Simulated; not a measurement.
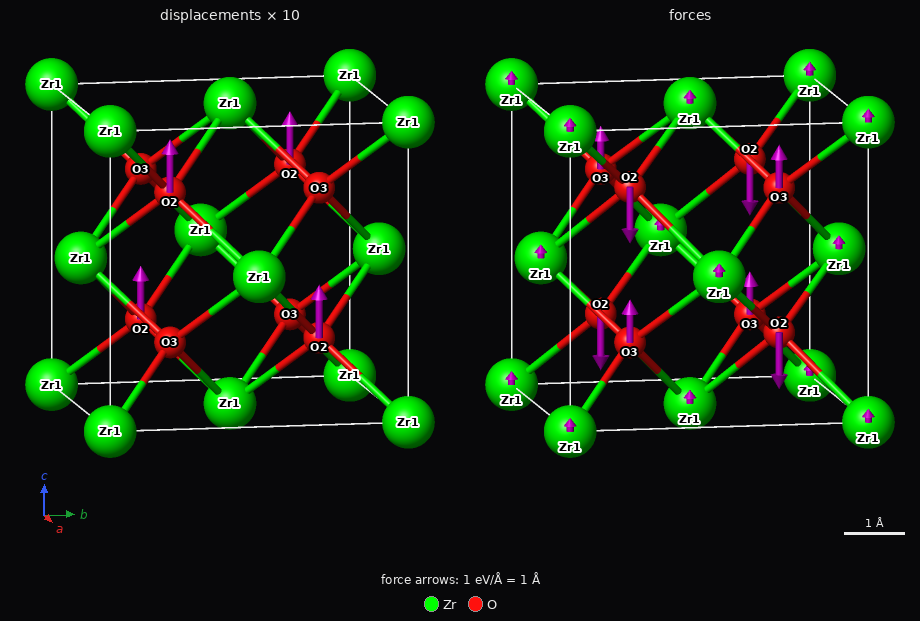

Left: a symmetric starting cell of ZrO₂, with purple arrows for the displacements applied to it. Right: the displaced structure with the computed forces. A ball-and-stick model of the conventional cell (4 times the calculation's cell), seen slightly off an axis. Lengths and directions refer to the drawn axes.

All numbers below come from an electronic-structure code, DFT PBEsol, scalar-relativistic, plane waves, PAW. (plane-wave cutoff 420 eV; k-point mesh 8 × 8 × 8; occupations gaussian; smearing width 0.02 eV; no spin polarisation)

**Describe the distortion and the response.**

A single atom, O2, is moved by 0.09 Å along +c. No relaxation follows. The starting cell wasn't computed here and needn't be at equilibrium, so the pressure needn't be due to the change alone. The pressure is −0.2 GPa (not all of it need come from the change, since the unchanged cell can be under pressure at this level too). The principal stresses (compression positive) are 2.7 GPa along [1 −1 0], 0.2 GPa along c, −3.6 GPa along [1 1 0]. The largest force is 0.96 eV/Å, on O2, along −c. The forces mostly point back along the displacements (cosine −0.78). Among the bonded contacts that change: O–Zr 2.195 → 2.145 to 2.249 Å. The space group (tolerance 0.01 Å) goes from Fm-3m (No. 225) to Imm2 (No. 44).

Run time: the PBEsol single point behind this (3 atoms in its input) took 3 s (wall time) on one thread (processor not recorded). The program was a development build.
